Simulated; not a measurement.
## EuPd2: density-of-states calculation (part 2 of 2)

Continued. System: EuPd2 (Fd-3m, 6 atoms in the cell). Method: DFT PBE+U, spin-orbit coupling, plane waves, PAW, Ueff = 6 eV on Eu f; cutoff 420 eV, 10×10×10 k-mesh, Gaussian smearing of 0.05 eV. The structure derives from a Materials Project entry.

Geometry of the input (Å; fractional positions):
```
0.0000  3.9420  3.9420
3.9420  0.0000  3.9420
3.9420  3.9420  0.0000
Eu 0.2500  0.2500  0.2500
Eu 0.0000  0.0000  0.0000
Pd 0.6250  0.6250  0.1250
Pd 0.6250  0.1250  0.6250
Pd 0.6250  0.6250  0.6250
Pd 0.1250  0.6250  0.6250
```

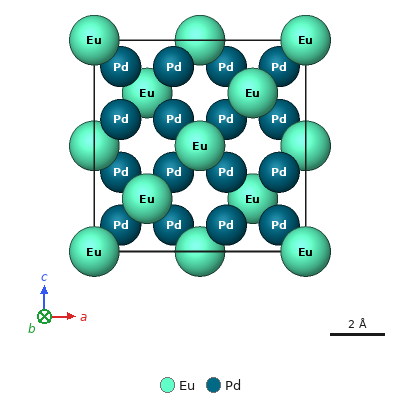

**Figure 1.** The structure (spheres-only view of the cell 4 times as large as that of the calculation, set on its symmetry axes, along the b axis).

## Output, continued
```
--- Forces (eV/Å), atoms counted from 1 ---
  atom   1  Eu    -0.00000000     0.00000000     0.00000000
  atom   2  Eu    -0.00000000     0.00000000     0.00000000
  atom   3  Pd     0.00000000     0.00000000    -0.00000000
  atom   4  Pd     0.00000000    -0.00000000     0.00000000
  atom   5  Pd     0.00000000     0.00000000    -0.00000000
  atom   6  Pd     0.00000000    -0.00000000    -0.00000000
  max |Σ_I F_I| component: 8.94e-19 eV/Å
--- Stress (GPa, compression-positive) ---
       -0.227814       0.000000       0.000000
        0.000000      -0.227814       0.000000
       -0.000000       0.000000      -0.226200
  P = ⅓ Tr σ = -0.2273 GPa (-2.273 kbar)
--- Band table (eV; the first three rows and the last of 102) ---
  k-point 0: bands = ["-68.1606", "-68.1298", "-68.1297", "-68.1296", "-68.1182", "-68.0877", "-68.0876", "-68.0876", "-36.9820", "-36.9809", "-36.9805", "-36.9667", "-36.9664", "-36.9650", "-36.8971", "-36.8820", "-32.6155", "-32.5977", "-32.5624", "-32.5479", "-32.5443", "-32.5416", "-32.5216", "-32.5184", "-32.4486", "-32.4400", "-32.4282", "-32.4237", "-32.3899", "-32.3755", "-32.3685", "-32.3553", "-24.4835", "-24.3621", "-21.3721", "-21.2196", "-5.6900", "-5.3606", "-4.9793", "-4.6294", "-2.5301", "-2.0521", "-1.4128", "-0.9014", "-0.8114", "-0.3377", "-0.2728", "0.2241", "9.8493", "10.0308", "11.1907", "11.3457", "11.6274", "11.6413", "11.6652", "11.7103", "11.7226", "11.7320", "12.3330", "12.3336", "12.3594", "12.3601", "12.6448", "12.6601", "12.6778", "12.7362", "12.7714", "12.7917", "13.6342", "13.6898", "13.7300", "13.7566", "13.8111", "13.8156", "13.8246", "13.9767", "14.0279", "14.0381", "14.0440", "14.0471", "14.1421", "14.2388", "14.2662", "14.2800", "14.2819", "14.3121", "14.3511", "14.3609", "14.3829", "14.4559", "14.4950", "14.5629", "14.5863", "14.6176", "14.6177", "14.6711", "14.6731", "14.6911", "15.7840", "15.7996", "15.8690", "15.8695", "15.8921", "15.9121", "15.9282", "15.9399", "16.4674", "16.4696", "16.6211", "16.6849", "16.7963", "17.1557", "17.2402", "17.3073", "17.6275", "17.6881", "18.3048", "18.3508", "18.4068", "19.0825", "19.1408", "19.1923", "22.0487", "22.0498", "23.0287", "23.1060", "23.2788", "23.2816", "23.4611", "23.4651", "23.4764", "23.6924"]
  k-point 1: bands = ["-68.1601", "-68.1303", "-68.1298", "-68.1297", "-68.1176", "-68.0882", "-68.0876", "-68.0876", "-36.9817", "-36.9807", "-36.9794", "-36.9665", "-36.9658", "-36.9641", "-36.8986", "-36.8835", "-32.6129", "-32.5950", "-32.5609", "-32.5468", "-32.5427", "-32.5401", "-32.5205", "-32.5168", "-32.4497", "-32.4409", "-32.4293", "-32.4247", "-32.3927", "-32.3781", "-32.3714", "-32.3578", "-24.4811", "-24.3642", "-21.3693", "-21.2225", "-5.6848", "-5.3692", "-4.9723", "-4.6371", "-2.5204", "-2.0632", "-1.4028", "-0.9225", "-0.7962", "-0.3624", "-0.2426", "0.2168", "9.9439", "10.1209", "11.2479", "11.4105", "11.6617", "11.6765", "11.7008", "11.7439", "11.7573", "11.7684", "12.3551", "12.3569", "12.3762", "12.3781", "12.6127", "12.6552", "12.6726", "12.7188", "12.7693", "12.7957", "13.6312", "13.6775", "13.7329", "13.7516", "13.7885", "13.8078", "13.8376", "13.9715", "14.0013", "14.0311", "14.0490", "14.0772", "14.1472", "14.1861", "14.2311", "14.2458", "14.2702", "14.2909", "14.3112", "14.3354", "14.3651", "14.4110", "14.4632", "14.5082", "14.5285", "14.5709", "14.6120", "14.6275", "14.6304", "14.6526", "15.5165", "15.5402", "15.6163", "15.6435", "15.8596", "15.9071", "16.1734", "16.1796", "16.5086", "16.6745", "16.6779", "16.8053", "16.9402", "16.9874", "17.1578", "17.2980", "17.3452", "17.4248", "18.2859", "18.3419", "18.8925", "19.0791", "19.1361", "19.5494", "21.9707", "21.9729", "23.1191", "23.1349", "23.2048", "23.2346", "23.4458", "23.4644", "23.5730", "23.7213"]
  k-point 2: bands = ["-68.1586", "-68.1318", "-68.1299", "-68.1298", "-68.1159", "-68.0898", "-68.0875", "-68.0875", "-36.9814", "-36.9806", "-36.9750", "-36.9664", "-36.9655", "-36.9599", "-36.9028", "-36.8877", "-32.6061", "-32.5881", "-32.5575", "-32.5432", "-32.5373", "-32.5354", "-32.5167", "-32.5114", "-32.4541", "-32.4431", "-32.4332", "-32.4273", "-32.4018", "-32.3857", "-32.3797", "-32.3622", "-24.4745", "-24.3703", "-21.3615", "-21.2307", "-5.6701", "-5.3924", "-4.9533", "-4.6584", "-2.4939", "-2.0930", "-1.3759", "-0.9674", "-0.7687", "-0.3974", "-0.1921", "0.1986", "10.2095", "10.3693", "11.4048", "11.5906", "11.7535", "11.7757", "11.8013", "11.8327", "11.8568", "11.8714", "12.4161", "12.4216", "12.4296", "12.4316", "12.5120", "12.6169", "12.6793", "12.7168", "12.7965", "12.8322", "13.6127", "13.6485", "13.7224", "13.7328", "13.7503", "13.7788", "13.8510", "13.9552", "13.9701", "14.0065", "14.0081", "14.0274", "14.0628", "14.1010", "14.1325", "14.1731", "14.1960", "14.2339", "14.2536", "14.2722", "14.3048", "14.3280", "14.3342", "14.3922", "14.4121", "14.5024", "14.5168", "14.5654", "14.6144", "14.6281", "15.1027", "15.1119", "15.1994", "15.2149", "15.8349", "15.8573", "15.9006", "16.0271", "16.6219", "16.6365", "16.8211", "17.0819", "17.0913", "17.1079", "17.2095", "17.2475", "17.6068", "17.6908", "18.1838", "18.2423", "18.9861", "19.0537", "19.5025", "20.1255", "21.7947", "21.7994", "22.8317", "22.8510", "23.0698", "23.4176", "23.4789", "23.4971", "23.5283", "23.5449"]
  k-point 101: bands = ["-68.1458", "-68.1458", "-68.1298", "-68.1298", "-68.1023", "-68.1023", "-68.0875", "-68.0875", "-36.9804", "-36.9804", "-36.9651", "-36.9651", "-36.9383", "-36.9383", "-36.9237", "-36.9237", "-32.5648", "-32.5648", "-32.5397", "-32.5397", "-32.4909", "-32.4909", "-32.4900", "-32.4900", "-32.4681", "-32.4681", "-32.4643", "-32.4643", "-32.4292", "-32.4292", "-32.3999", "-32.3999", "-24.4213", "-24.4213", "-21.2967", "-21.2967", "-5.5448", "-5.5448", "-4.8143", "-4.8143", "-2.2794", "-2.2794", "-1.2448", "-1.2448", "-0.5449", "-0.5449", "0.0385", "0.0385", "11.7104", "11.7104", "11.7711", "11.7711", "12.4076", "12.4076", "12.4511", "12.4511", "12.5884", "12.5884", "12.6103", "12.6103", "12.6894", "12.6894", "12.8166", "12.8166", "13.1639", "13.1639", "13.1772", "13.1772", "13.2241", "13.2241", "13.3369", "13.3369", "13.3767", "13.3767", "13.4424", "13.4424", "13.4998", "13.4998", "13.5210", "13.5210", "13.5797", "13.5797", "13.8722", "13.8722", "14.0211", "14.0211", "14.0214", "14.0214", "14.0866", "14.0866", "14.0947", "14.0947", "14.2329", "14.2329", "14.2559", "14.2559", "14.3557", "14.3557", "14.4454", "14.4454", "14.5227", "14.5227", "14.6321", "14.6321", "14.7058", "14.7058", "16.3806", "16.3806", "16.8531", "16.8531", "18.0892", "18.0892", "18.3069", "18.3069", "18.5195", "18.5195", "19.2114", "19.2114", "19.4159", "19.4159", "19.7780", "19.7780", "21.1699", "21.1699", "21.2577", "21.2577", "21.9959", "21.9959", "22.1346", "22.1346", "22.8338", "22.8338"]
Occupation matrices written to [file]
--- Löwdin populations: 6 sites ---
  site symbol       q [e]
     0     Eu     17.8241
     1     Eu     17.8241
     2     Pd     17.3551
     3     Pd     17.3551
     4     Pd     17.3551
     5     Pd     17.3551
  spilling = 0.008786 (of n_electrons = 106.000000)
--- Occupation matrices: 2 shells (run DFT+U table (all-electron-ortho-atomic); ε = 1.79e-3) ---
  Eu0 f_4F: site group Td (-43m)
  Eu0 f_4F spinor Tr n = 6.9767  λ = 0.002 0.002 0.002 0.002 0.002 0.002 0.002 0.993 0.993 0.995 0.995 0.995 0.995 0.996  [7× z3 0.14 (T1 0.43) G3/2(0.56) | 7× x(x2-3y2) 0.14 (T2 0.43) G3/2(0.58)]
  Eu1 f_4F: site group Td (-43m)
  Eu1 f_4F spinor Tr n = 6.9767  λ = 0.002 0.002 0.002 0.002 0.002 0.002 0.002 0.993 0.993 0.995 0.995 0.995 0.995 0.996  [7× z3 0.14 (T1 0.43) G3/2(0.56) | 7× x(x2-3y2) 0.14 (T2 0.43) G3/2(0.58)]
  Tr n, λ and their labels are of the run-group-symmetrised matrices; stabiliser: 16 of 96 elements of G0×{1,Θ} (closed), max defect 3.7e-15 at τ = 3.8e-4
```

## File populations.tsv
```
# site	symbol	l	j	q
# orbitals = lowdin
# n_electrons = 106.000000
# spilling = 0.008786
# projection_atom_Eu: [Kr 4d10] 4f7 5s2 5p6 5d0 6s2
# projection_atom_Pd: [Ar 3d10] 4s2 4p6 4d10
0	Eu	0_5S	0.5	1.931535
0	Eu	0_6S	0.5	0.883767
0	Eu	1_5P	0.5	1.985274
0	Eu	1_5P	1.5	3.958366
0	Eu	2_5D	1.5	0.809394
0	Eu	2_5D	2.5	1.271257
0	Eu	3_4F	2.5	3.283992
0	Eu	3_4F	3.5	3.700554
1	Eu	0_5S	0.5	1.931535
1	Eu	0_6S	0.5	0.883767
1	Eu	1_5P	0.5	1.985274
1	Eu	1_5P	1.5	3.958366
1	Eu	2_5D	1.5	0.809394
1	Eu	2_5D	2.5	1.271257
1	Eu	3_4F	2.5	3.283992
1	Eu	3_4F	3.5	3.700554
2	Pd	0_4S	0.5	1.989467
2	Pd	1_4P	0.5	1.996203
2	Pd	1_4P	1.5	3.991360
2	Pd	2_4D	1.5	3.791982
2	Pd	2_4D	2.5	5.586079
3	Pd	0_4S	0.5	1.989467
3	Pd	1_4P	0.5	1.996203
3	Pd	1_4P	1.5	3.991360
3	Pd	2_4D	1.5	3.791982
3	Pd	2_4D	2.5	5.586079
4	Pd	0_4S	0.5	1.989467
4	Pd	1_4P	0.5	1.996203
4	Pd	1_4P	1.5	3.991360
4	Pd	2_4D	1.5	3.791982
4	Pd	2_4D	2.5	5.586079
5	Pd	0_4S	0.5	1.989467
5	Pd	1_4P	0.5	1.996203
5	Pd	1_4P	1.5	3.991360
5	Pd	2_4D	1.5	3.791982
5	Pd	2_4D	2.5	5.586079
```

## Summary

```tsv
quantity	value
outcome	converged
space group (tolerance 0.01 Å)	Fd-3m (227)
electrons treated	106
free energy	−45454.7536 eV
Fermi energy	15.869 eV
gap on the k-point mesh	none (metallic)
net moment of the cell	14.10 μB
integrated absolute moment	14.53 μB
pressure	−0.23 GPa
largest force (length of the vector)	under 0.001 eV/Å
hardware	4 threads of Intel Xeon @ 2.70GHz, 189 GiB of memory available, shared host
wall time	4.2 min (CPU time 16 min)
peak memory	4.5 GiB
```

## Notes

Warnings of the run: the SCF threshold is looser than advised for the printed stress.
